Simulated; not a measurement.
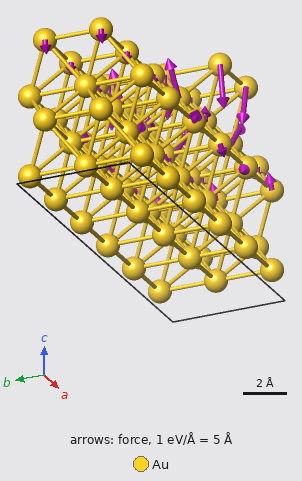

Starting geometry of a slab of composition Au (cut from the Fm-3m phase) with the computed forces as purple arrows. A ball-and-stick model of the 1 × 2 repeat of the cell, outlined in the plane, without the vacuum (origin shifted), seen from a free direction.

Case: stripe over 2 of 6 cells, two steps. 12 atoms are held fixed.

Computed with DFT PBE, scalar-relativistic, plane waves, PAW.

Input file:
```yaml
crystal:
  lattice:
    - [17.6413806808, 0.0, 0.0]
    - [0.0, 2.9402301135, 0.0]
    - [0.0, 0.0, 20.3162266059]
  atoms:
    - { symbol: Au, position: [0.0, 0.0, 0.0738326082] }
    - { symbol: Au, position: [0.0833333333, 0.5, 0.1761673918] }
    - { symbol: Au, position: [0.1666666667, 1.0, 0.0738326082] }
    - { symbol: Au, position: [0.25, 0.5, 0.1761673918] }
    - { symbol: Au, position: [0.3333333333, 1.0, 0.0738326082] }
    - { symbol: Au, position: [0.4166666667, 0.5, 0.1761673918] }
    - { symbol: Au, position: [0.5, 1.0, 0.0738326082] }
    - { symbol: Au, position: [0.5833333333, 0.5, 0.1761673918] }
    - { symbol: Au, position: [0.6666666667, 1.0, 0.0738326082] }
    - { symbol: Au, position: [0.75, 0.5, 0.1761673918] }
    - { symbol: Au, position: [0.8333333333, 1.0, 0.0738326082] }
    - { symbol: Au, position: [0.9166666667, 0.5, 0.1761673918] }
    - { symbol: Au, position: [0.0, 0.0, 0.2785021753] }
    - { symbol: Au, position: [0.0833333333, 0.5, 0.3808369588] }
    - { symbol: Au, position: [0.1666666667, 1.0, 0.2785021753] }
    - { symbol: Au, position: [0.25, 0.5, 0.3808369588] }
    - { symbol: Au, position: [0.3333333333, 1.0, 0.2785021753] }
    - { symbol: Au, position: [0.4166666667, 0.5, 0.3808369588] }
    - { symbol: Au, position: [0.5, 1.0, 0.2785021753] }
    - { symbol: Au, position: [0.5833333333, 0.5, 0.3808369588] }
    - { symbol: Au, position: [0.6666666667, 1.0, 0.2785021753] }
    - { symbol: Au, position: [0.75, 0.5, 0.3808369588] }
    - { symbol: Au, position: [0.8333333333, 1.0, 0.2785021753] }
    - { symbol: Au, position: [0.9166666667, 0.5, 0.3808369588] }
    - { symbol: Au, position: [0.0, 0.0, 0.4831717423] }
    - { symbol: Au, position: [0.1666666667, 1.0, 0.4831717423] }
basis:
  ecutwfc: 420
kpoints:
  mp_grid: { grid: [2, 12, 1] }
hamiltonian:
  xc: pbe
scf:
  occupations: { method: gaussian, width: 0.1 }
output:
  forces: true
  eigenvalues: true
  populations: true
  write_density: true
  write_potential: true
  elf: true
  volumetric_format: npy
relax:
  adjacent_minimum: "off"
  f_tol: 0.02
  max_steps: 45
  constraints: [{ sites: [0, 1, 2, 3, 4, 5, 6, 7, 8, 9, 10, 11] }]
efield:
  axis: 3
  dipole_correction: true
  ramp_width: 0.04
```

Launched with:
```bash
dft run input.yaml --threads 4 --pin off --max-ram 11264MiB --backend cpu --events-out ev --progress --plain --runs-dir out
```

Q: Is this structure relaxed? If not, where do the atoms go?

A: It isn't relaxed: the largest force vector, on Au atoms, is 0.44 eV/Å. The final displacements follow the starting forces only in part (cosine between the two patterns 0.76). The largest moves, 0.25 Å, are those of Au16 and Au24. Au24 goes at 61° to the normal (+c side). The cell doesn't change. Some distances before and after: Au14–Au16 2.940 → 3.175 Å, Au13–Au24 2.940 → 3.140 Å, Au16–Au18 2.940 → 2.825 Å, Au18–Au20 2.940 → 2.837 Å. The energy falls by 0.195 eV per cell of the calculation in 3 geometry steps. Largest force component left free by the constraints: 0.43 eV/Å at the start, 0.0087 eV/Å at the end. The run took 6.2 min on 4 threads of Intel(R) Xeon(R) 6975P-C (Granite Rapids), with other jobs on the host, peak memory 6.7 GiB.
